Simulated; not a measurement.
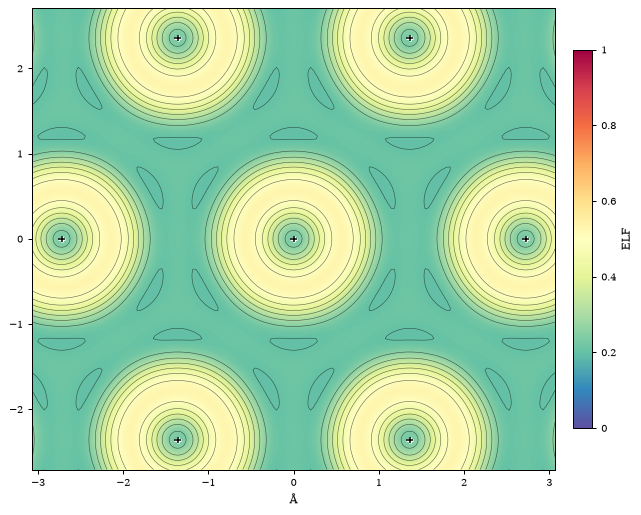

The electron localisation function on a plane through atoms (crosses mark nuclei in the plane).

Computed with DFT, LDA, PAW with the program's default frozen-core files, scalar-relativistic.

Candidates:
A. BePd, a = 2.81 Å, b = 2.81 Å, c = 2.87 Å, α = 90.00°, β = 90.00°, γ = 90.00°. Space group P4/mmm; changed on purpose from its base cell (zz strain of +2 %, PAW files); computed pressure about −11 GPa in this cell.
B. LiF, a = 2.83 Å, b = 2.83 Å, c = 7.05 Å, α = 90.00°, β = 90.00°, γ = 120.00°. Space group R-3m; changed on purpose from its base cell (equal xy, yz and zx shear strains of +1 %, PAW files); computed pressure about −6 GPa in this cell.
C. Pd, a = 2.72 Å, b = 2.72 Å, c = 6.87 Å, α = 90.00°, β = 90.00°, γ = 120.00°. Space group R-3m; changed on purpose from its base cell (equal xy, yz and zx shear strains of +2 %, PAW files); computed pressure about −8 GPa in this cell.

**Which system is this?**

Candidate C: Pd on the (001) plane of the conventional cell, which holds Pd. Pd–Pd (2.72 Å): the ELF is about 0.20 at the midpoint; no shared electron pair shows on this line.

Time and hardware: 3 timed runs behind this took 2.6 to 16 s of wall time each, on one thread of Arm Neoverse N1 or Arm Neoverse V1. Launch command: `dft run input.yaml --threads 1 --pin off --max-ram 3072MiB --backend cpu --events-out ev --progress --plain --runs-dir out`. The hosts were shared with other jobs. The program was a development build.
